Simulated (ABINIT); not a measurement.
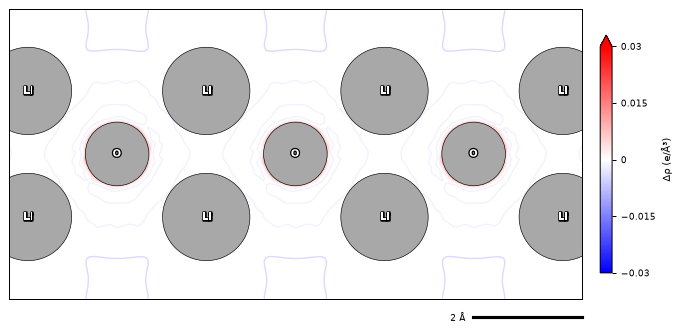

Li$_{2}$O. Difference of the valence pseudo-densities of two functionals at the same geometry, on the (101̄) plane of the calculation cell: one of AM05 and BLYP less the other.

Space group Fm-3m; a structure from a database of computed crystals, not necessarily the ambient phase.

Both computed with ABINIT (plane waves, PAW), on the same k-point mesh. Grey discs cover the atomic cores.

```cif
data_structure
_symmetry_space_group_name_H-M 'P 1'
_symmetry_Int_Tables_number 1
_cell_length_a 3.2907
_cell_length_b 3.2907
_cell_length_c 3.2907
_cell_angle_alpha 60.000
_cell_angle_beta 60.000
_cell_angle_gamma 60.000
_cell_volume 25.20
loop_
_atom_site_label
_atom_site_type_symbol
_atom_site_fract_x
_atom_site_fract_y
_atom_site_fract_z
_atom_site_occupancy
O1 O 0.00000 0.00000 0.00000 1
Li1 Li 0.25000 0.25000 0.25000 1
Li2 Li 0.75000 0.75000 0.75000 1
```

Which was subtracted from which, and what does the map show?

Answer. It is BLYP less AM05. Against AM05, BLYP gives less density in the space between the atoms (−0.004 e/Å³ on average).

Wall times with 3 atoms in the input: BLYP single point, 18 s; AM05 single point, 20 s. They ran on one thread of Arm Neoverse V2. Launch command: `abinit run.abi > log 2>&1`. Each time covers all that its run computed. The hosts were shared, so the times are rough.
